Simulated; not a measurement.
# Single-point calculation of MoS2

MoS2 (6 atoms in the cell), computed with DFT, PBE, dispersion d3bj, plane waves, PAW, no spin polarisation.

The structure derives from a Materials Project entry. Some settings of this run were made unusual or wrong on purpose. Figures and captions count atoms from 1; the log counts them from 0 in places.

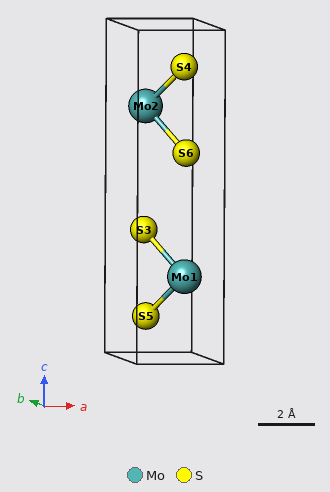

The input geometry (ball-and-stick view of the cell of the calculation, seen slightly off an axis; atoms are numbered from 1 in the order of the input). Near neighbours in the crystal (not all of them lie inside the picture): Mo has 6 S at 2.40 Å; S has 3 Mo at 2.40 Å.

## The input
```yaml
crystal:
  lattice:
    - [3.1492859261, 0.0, 0.0]
    - [-1.5746429631, 2.7273616158, 0.0]
    - [0.3628165869, 0.0, 12.0938862292]
  atoms:
    - { symbol: Mo, position: [0.6691595003, 0.3381303089, 0.249975865] }
    - { symbol: Mo, position: [0.3308404997, 0.6618696911, 0.750024135] }
    - { symbol: S, position: [0.321711248, 0.6714898656, 0.3794271089] }
    - { symbol: S, position: [0.6500289416, 0.3285104992, 0.8794763956] }
    - { symbol: S, position: [0.3499710584, 0.6714895008, 0.1205236044] }
    - { symbol: S, position: [0.678288752, 0.3285101344, 0.6205728911] }
basis:
  ecutwfc: 420
  ecutrho_ratio: 1
kpoints:
  mp_grid: { grid: [12, 12, 4] }
hamiltonian:
  xc: pbe
  dispersion: d3bj
scf:
  occupations: { method: gaussian, width: 0.02 }
  max_iter: 75
output:
  forces: true
  eigenvalues: true
  stress: true
```

Machine: 1 thread of Intel Xeon (Sapphire Rapids), 32 GiB of memory available, shared host.

Run as:
```bash
dft run input.yaml --threads 1 --pin off --max-ram 2560MiB --backend cpu --events-out ev --progress --plain --runs-dir out
```

## The program's output
```
Warning: basis.ecutrho_ratio = 1 (ecutrho = 420 eV) is below the records' recommended 1680 eV
settings of this run that can trade accuracy for cost: basis.ecutrho_ratio < 4. Do not mix this run's numbers with those of runs without the same settings; the input reference describes each key
Engine: dft, x86_64-unknown-linux-gnu
Pseudopotentials: kind: paw
Pseudopotential: Mo, paw, valence charge 14, recommended cutoff 420 eV (normal), Mo.paw
Pseudopotential: S, paw, valence charge 6, recommended cutoff 420 eV (normal), S.paw
Functional definition: PBE
  parameter kappa = 0.804
  parameter beta = 0.06672455060314922
  exchange = pbe_x(kappa = kappa, mu = beta*pi^2/3)
  correlation = pbe_c(beta = beta)
Crystal: 6 atoms, lattice volume = 103.877 Å³
Basis set: ecut = 420 eV, 2007 PW (Γ), exchange–correlation on 32×32×128 points (8 copies of the dense FFT grid, shifted against one another)
Bands: 32, of which v1, the nominal top of the filled ones, is band 26 counted from 1 (25 counted from 0)
Symmetry: 2 space group operations
Space group: P-1 (ITA 2), of the structure as read, at distance tolerance 4.7e-5 Å
k-points: 292 of 576
Non-local potential: Mo, projectors of the file, l = 0: 3, l = 1: 2, l = 2: 2, l = 3: 1
Non-local potential: S, projectors of the file, l = 0: 2, l = 1: 2, l = 2: 2
PAW form: soft (Blöchl's): semilocal exchange-correlation on the pseudo side does not see the compensation charge
PAW one-centre angular grid: Mo, 590 points (default); XC on 64 Gauss nodes
PAW one-centre angular grid: S, 110 points (default); XC on 64 Gauss nodes
Initial density: superposition of atomic densities (neutral atoms: chi_scale 0, normalization atom), corrected by the library's trained network
Initial wavefunctions: pseudopotential atomic-orbital guess
Functional: x = pbe(κ = 0.804, μ = 0.2195149727645171), c = pbe(β = 0.06672455060314922)
SCF iter   1: F=—  HF=-13528.636380 eV  |F-HF|=—  |Δ(HF+E_count)|=         —  Δρ=6.45e-3  dr2=1.53e-2  ethr=1.77e-3  ⟨swp⟩=7.1  Hψ=41792  notcnv=0
preconditioner: auto → Resta (q_TF=auto, 2.431 Å⁻¹)  ε∞=8.7  [insulator: Δε(μ)=0.798 eV  Ē_g=7.855 eV  σ=0.020 eV  W_gap=1.00  n_scr=26 (ndim 8)  ℏωp=21.9 eV  f_vac=0.012  D(μ)=0.00/eV (n_scr^D=0)  ε∞_Penn≈8.7]
SCF iter   2: F=—  HF=-13528.647080 eV  |F-HF|=—  |Δ(HF+E_count)|=   1.07e-2  Δρ=3.68e-3  dr2=3.26e-3  ethr=2.95e-5  ⟨swp⟩=2.0  Hψ=18244  notcnv=0  defer=445
SCF iter   3: F=—  HF=-13528.653236 eV  |F-HF|=—  |Δ(HF+E_count)|=   6.16e-3  Δρ=1.25e-3  dr2=2.36e-3  ethr=6.27e-6  ⟨swp⟩=2.0  Hψ=17798  notcnv=0  defer=445
SCF iter   4: F=—  HF=-13528.653318 eV  |F-HF|=—  |Δ(HF+E_count)|=   8.15e-5  Δρ=1.57e-4  dr2=1.50e-5  ethr=4.53e-6  ⟨swp⟩=2.1  Hψ=12332  notcnv=0  defer=445
SCF iter   5: F=—  HF=-13528.653146 eV  |F-HF|=—  |Δ(HF+E_count)|=   1.72e-4  Δρ=5.27e-5  dr2=3.93e-6  ethr=2.89e-8  ⟨swp⟩=2.1  Hψ=16524  notcnv=0  defer=445
SCF iter   6: F=—  HF=-13528.653147 eV  |F-HF|=—  |Δ(HF+E_count)|=   1.83e-6  Δρ=1.61e-5  dr2=6.70e-7  ethr=7.56e-9  ⟨swp⟩=2.4  Hψ=14827  notcnv=0  defer=445
SCF iter   7: F=-13528.653147 eV  HF=-13528.653147 eV  |F-HF|=2.44e-9  |Δ(HF+E_count)|=   1.57e-8  Δρ=2.67e-6  dr2=1.31e-8  ethr=1.92e-10  ⟨swp⟩=6.9  Hψ=41230  notcnv=0
SCF 1 converged in 7 iterations: F = -13528.653147 eV  dr2 = 1.31e-8
  greatest PAW one-centre occupation: 0.996 electrons in one spin orbital (limit 2), on the Mo atom at site 1 (counted from 0), in its partial waves of l = 0
SCF converged after 7 iterations
Free energy (F): -13528.653147 eV
Harris-Foulkes:  -13528.653147 eV  (|F-HF|=2.44e-9)
Internal energy: -13528.653147 eV  (E = F + TS)
E sigma→0 (E₀):  -13528.653147 eV
Fermi energy:    11.888680 eV
--- Per-component energies (eV) ---
  E_band       = -286.870662
  E_kinetic    = 1315.908502
  E_local      = -3765.372126  (includes V_loc(G=0)·N_el)
  E_nonlocal   = 397.791486
  E_hartree    = 1441.626675
  E_xc         = -758.863083
  E_vxc        = -812.323172  (∫ρ·V_xc dr)
  E_paw        = -8802.870838  (= ΣΔE_a)
  E_vpaw       = -306.109189  (= ΣTr[D̂ρ^β])
  E_aug_tail   = -0.014703  (compensation charges beyond the density's cutoff)
  E_ewald      = -3354.234220
  E_disp       = -2.624841  (pairwise vdW)
  E_smearing   = -0.000000  (= −TS)
  E_closure    = 0.000000  (closes the sum)
  Σ components = -13528.653147   (vs F -13528.653147, Δ=0.00e0)
--- Forces (eV/Å), atoms counted from 1 ---
  atom   1  Mo     0.00055733     0.00682218    -0.00067762
  atom   2  Mo    -0.00055733    -0.00682218     0.00067762
  atom   3  S      0.00084072    -0.00131149    -0.08817098
  atom   4  S      0.00096699     0.00122275    -0.08861614
  atom   5  S     -0.00096699    -0.00122275     0.08861614
  atom   6  S     -0.00084072     0.00131149     0.08817098
  max |Σ_I F_I| component: 1.08e-19 eV/Å
--- Stress (GPa, compression-positive) ---
        4.127530      -0.000270      -0.395327
       -0.000270       4.189824       0.000025
       -0.395327       0.000025       4.844009
  P = ⅓ Tr σ = 4.3871 GPa (43.871 kbar)
--- Band table (eV; the first three rows and the last of 292) ---
  k-point 0: bands = ["-50.0431", "-50.0431", "-24.3177", "-24.3176", "-24.0563", "-24.0563", "-24.0550", "-24.0550", "-3.6483", "-3.3077", "-2.4471", "-1.8933", "4.4015", "5.6033", "7.7738", "8.1515", "8.1522", "8.1667", "8.1693", "9.2689", "9.2734", "9.3296", "9.3304", "10.2056", "10.3661", "11.4921", "13.5673", "13.5753", "13.6069", "13.6139", "13.7147", "13.7256"]
  k-point 1: bands = ["-50.0431", "-50.0431", "-24.3177", "-24.3176", "-24.0563", "-24.0563", "-24.0550", "-24.0550", "-3.6114", "-3.3783", "-2.3472", "-1.9636", "4.5362", "5.3547", "8.1013", "8.1533", "8.1556", "8.1651", "8.1672", "9.2775", "9.2806", "9.3218", "9.3218", "9.5765", "10.8472", "11.4275", "13.5594", "13.5641", "13.6079", "13.6121", "13.7517", "13.7563"]
  k-point 2: bands = ["-50.0431", "-50.0431", "-24.3176", "-24.3176", "-24.0563", "-24.0563", "-24.0550", "-24.0550", "-3.5098", "-3.5093", "-2.1430", "-2.1424", "4.8977", "4.8987", "8.1558", "8.1558", "8.1635", "8.1635", "8.8033", "8.8044", "9.2950", "9.2951", "9.3067", "9.3067", "11.2205", "11.2215", "13.5541", "13.5543", "13.6094", "13.6094", "13.8044", "13.8044"]
  k-point 291: bands = ["-50.0002", "-50.0002", "-24.4666", "-24.4666", "-24.2339", "-24.2339", "-24.1502", "-24.1502", "-1.5550", "-1.5056", "-1.3620", "-1.3074", "4.8151", "4.8168", "5.6609", "5.7274", "6.6501", "6.7124", "7.5731", "7.5751", "8.6050", "8.9167", "9.8055", "9.8127", "10.0047", "10.1398", "13.1304", "13.1310", "13.6338", "13.6590", "14.6531", "14.7547"]
settings of this run that can trade accuracy for cost: basis.ecutrho_ratio < 4. Do not mix this run's numbers with those of runs without the same settings; the input reference describes each key
```

## What the run reported

- outcome: converged
- space group (tolerance 0.01 Å): C2/c (15)
- electrons treated: 52
- free energy: −13528.6531 eV
- Fermi energy: 11.889 eV
- gap on the k-point mesh: 0.79 eV
- pressure: 4.39 GPa
- largest force (length of the vector): 0.089 eV/Å
- wall time: 52 s
- peak memory: 0.99 GiB

The input was spoiled on purpose: a density cutoff below the usual four times the waves' (`basis.ecutrho_ratio`). The density grid cannot represent the products of the waves. The run converged all the same; its numbers are those of the faulty input and shouldn't be used. Warnings of the run: the cutoff is below the recommended one.
